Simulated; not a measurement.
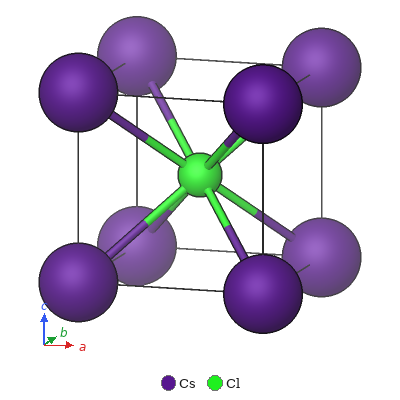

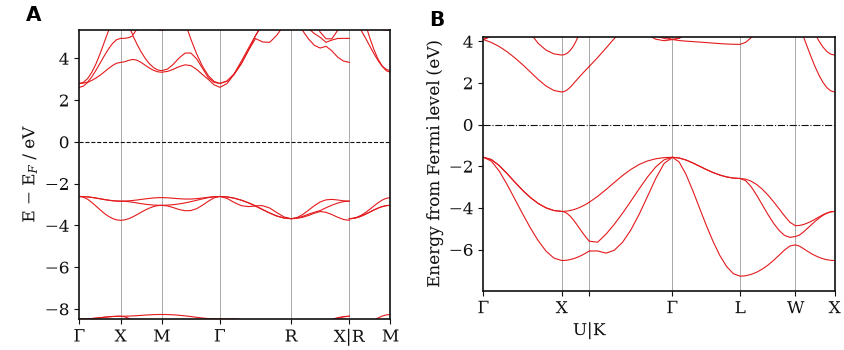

The first picture shows a structure, the second two computed band structures of different materials (energies from the Fermi level, put mid-gap where there is a gap). The structure was calculated with DFT, PBE, plane waves, PAW, no spin polarisation.

**Which plot belongs to the structure shown?**

A. The structure is CsCl, space group Pm-3m, 2 atoms in the cell, and the calculation gives a gap of 5.2 eV. The other plot: B is BeS, space group F-43m, 2 atoms in the cell (PBE, gap 3.1 eV).

Timing: of two timed runs behind this (PBE band structure; inputs of 2 atoms), the shorter needed 1.2 s of wall time and the longer 1.4 s, on 2 threads of AMD EPYC 7R13 (Zen 3). The hosts were shared, and the program was a development build.
